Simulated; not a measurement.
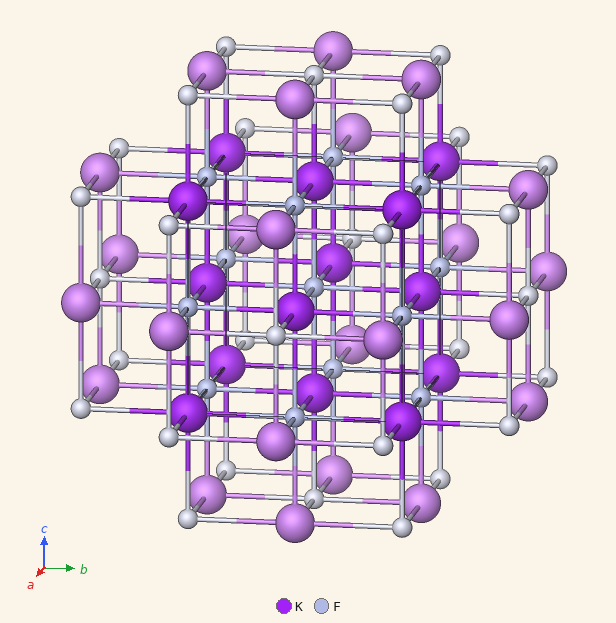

A ball-and-stick picture of a crystal structure, seen slightly off an axis. The wireframe shows the conventional unit cell. Atoms outside the box are added where they are bonded to one inside, in fainter colours.

KF, rock salt (NaCl type), space group Fm-3m (No. 225), a = 5.318 Å, b = 5.318 Å, c = 5.318 Å, α = 90.00°, β = 90.00°, γ = 90.00°. Origin of the cell: a structure as deposited in the Crystallography Open Database. Earlier steps of the study may have refined or changed the cell and positions. It went into a calculation with the program.

This one geometry was computed with an electronic-structure code (DFT, plane waves, PAW) at six levels of theory: Hartree-Fock, r2SCAN0, LDA, r2SCAN, dielectric-dependent PBE0 (fraction 1/eps_inf of PBE) and HSE06. It was relaxed beforehand with r2SCAN.

> Which level gives the highest pressure at this volume, and what does that say about its equilibrium volume?

Highest: Hartree-Fock (2.4 GPa), which points to the largest equilibrium volume. Lowest, with the smallest volume: LDA (-3.1 GPa). Levels within 0.5 GPa of each other can't be told apart.

> How does the band gap change with the level of theory?

LDA: a gap of 5.88 eV, direct; r2SCAN: a gap of 6.91 eV, direct; HSE06: a gap of 8.26 eV, direct; r2SCAN0: a gap of 9.42 eV, direct; dielectric-dependent PBE0 (fraction 1/eps_inf of PBE): a gap of 11.92 eV, direct; Hartree-Fock: a gap of 17.61 eV, direct.

> Collect the results in a table.

| level | cutoff (eV) | k-mesh of the run's cell | gap (eV) | pressure (GPa) |
| --- | --- | --- | --- | --- |
| Hartree-Fock | 420 | 6×6×6 | 17.61 | 2.4 |
| r2SCAN0 | 500 | 6×6×6 | 9.42 | -0.4 |
| LDA | 420 | 8×8×8 | 5.88 | -3.1 |
| r2SCAN | 500 | 8×8×8 | 6.91 | 0.0 |
| dielectric-dependent PBE0 (fraction 1/eps_inf of PBE) | 420 | 6×6×6 | 11.92 | -0.1 |
| HSE06 | 420 | 6×6×6 | 8.26 | 1.0 |

Gaps are taken on the k-mesh or band path of each run.

Cost: 6 timed runs behind this (inputs of 2 atoms) took 1.1 to 57 s of wall time each (median 40 s), on 2 threads of Arm Neoverse N1. For example: LDA single point, 1.1 s; r2SCAN single point, 2.6 s; HSE06 single point, 37 s; r2SCAN0 single point, 57 s. Launch command: `dft run input.yaml --threads 2 --pin off --max-ram 2211MiB --backend cpu --events-out ev --progress --plain --runs-dir out`. Each time covers all that its run computed. The hosts were shared with other jobs. The program was a development build.
